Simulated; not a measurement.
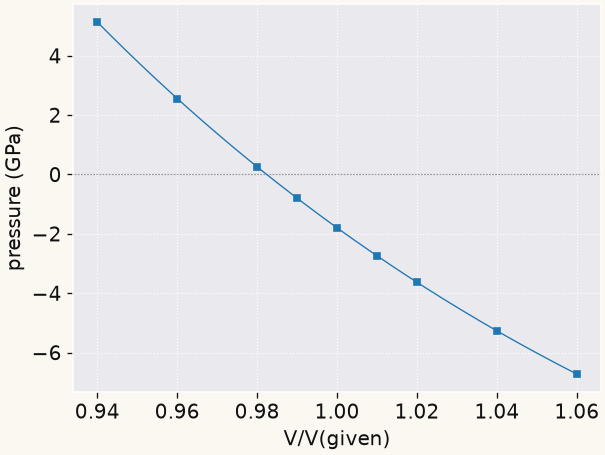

The plot gives the computed pressure against V/V(given).

How it was computed, with an electronic-structure code: periodic Kohn-Sham DFT of a crystal at fixed atoms, scaled to the stated factor times the given cell; pressure positive in compression, energy less spherical unpolarised free atoms. Level: PBEsol.

For which of these solids was it computed?
A. LaSb, Fm-3m (No. 225), 34.2 Å³/atom
B. TiRu, Pm-3m (No. 221), 14.4 Å³/atom
C. MgPd, Pm-3m (No. 221), 15.8 Å³/atom
D. Sb, Fm-3m (No. 225), 24.5 Å³/atom

C, MgPd: pressure from −6.7 GPa to 5.1 GPa. The others give: Sb, pressure from 1.403 GPa to 10.217 GPa; TiRu, pressure from −15.6 GPa to 10.6 GPa; LaSb, pressure from −3.699 GPa to 2.791 GPa.

For LaSb, limits of the calculation: PAW files made with PBE; no spin-orbit coupling on heavy atoms.

For Sb, limits of the calculation: PAW files made with PBE; no spin-orbit coupling on heavy atoms; the volumes run don't bracket the minimum of the energy, so any equilibrium value is extrapolated.

For TiRu, limits of the calculation: PAW files made with PBE.

Cost: 31 timed runs behind this took 2.6 to 15 s of wall time each (median 5.1 s), on one thread of Arm Neoverse V1 or Arm Neoverse V2. Launch command: `dft run input.yaml --threads 1 --pin off --max-ram 3072MiB --backend cpu --events-out ev --progress --plain --runs-dir out`. The hosts were shared with other jobs. The program was a development build.
